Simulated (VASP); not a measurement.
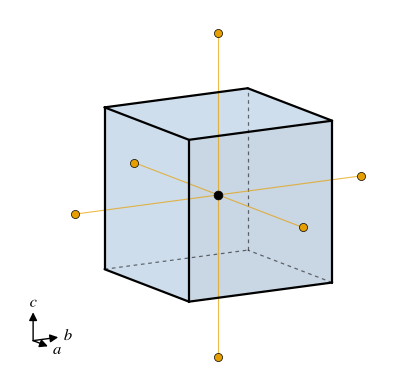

Crystal: MgAu, an entry of the Crystallography Open Database, as set up for an electronic-structure calculation. The Wigner–Seitz cell of the crystal's lattice, with lines to the lattice points that define its faces. Geometry calculated from the standardised cell; symmetry tolerance 0.002 Å.

a = 3.259 Å, b = 3.259 Å, c = 3.259 Å, α = 90.00°, β = 90.00°, γ = 90.00°; lattice centring P.

Describe the polyhedron.

A parallelepiped: 6 faces (6 with 4 edges), 12 edges, 8 vertices. Its volume is that of the primitive cell, 34.6 Å³.

Which lattice vectors do the faces bisect?

```tsv
example	length (Å)	faces	edges of each	area (Å²)
a	3.26	6	4	10.6
```

Timing: the PBE single point behind this (2 atoms in its input) needed 7.1 s of wall time on one MPI rank of AMD EPYC 9R45 (Zen 5). Launch command: `mpirun -np 1 vasp_std > vasp.out`. The host was shared, so the time is rough.
